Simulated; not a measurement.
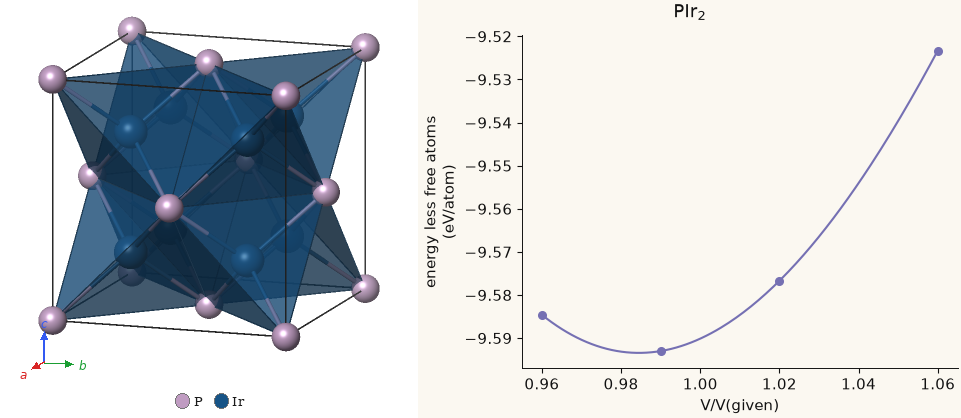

Plotted: energy less free atoms against V/V(given) for PIr₂, space group Fm-3m (No. 225). The conventional cell is drawn beside the plot.

Structure:
```xyz
3
Lattice="0.0000 2.7675 2.7675 2.7675 0.0000 2.7675 2.7675 2.7675 0.0000" Properties=species:S:1:pos:R:3 pbc="T T T"
P     0.0000    0.0000    0.0000
Ir    1.3838    1.3838    1.3838
Ir    4.1513    4.1513    4.1513
```

Calculation: periodic Kohn-Sham DFT of a crystal at fixed atoms, scaled to the stated factor times the given cell; pressure positive in compression, energy less spherical unpolarised free atoms. Level: LDA.

- method: all-electron LAPW
- relativity: scalar
- k mesh: 11×11×11
- occupations: Fermi–Dirac
- smearing width: 0.05 eV
- basis error target: 1 (meV/atom)
- nucleus: Gaussian

V(given) is 14.13 Å³/atom.

From this curve and the settings, what does the calculation give for the pressure at the same points?

The pressure falls from 8.5 GPa at V/V(given) 0.96 to −19.6 GPa at 1.06, and changes sign near 0.98.

| V/V(given) | pressure (GPa) |
| --- | --- |
| 0.96 | 8.5 |
| 0.99 | −1.8 |
| 1.02 | −10.3 |
| 1.06 | −19.6 |

Keep in mind: no spin-orbit coupling on heavy atoms.

Run times: 4 timed runs behind this (inputs of 3 atoms) took 28 to 29 s of wall time each, on one thread of Intel Xeon 6975P-C (Granite Rapids). Launch command: `dft run input.yaml --threads 1 --pin off --max-ram 4096MiB --backend cpu --events-out ev --progress --plain --runs-dir out`. The hosts were shared, and the program was a development build.
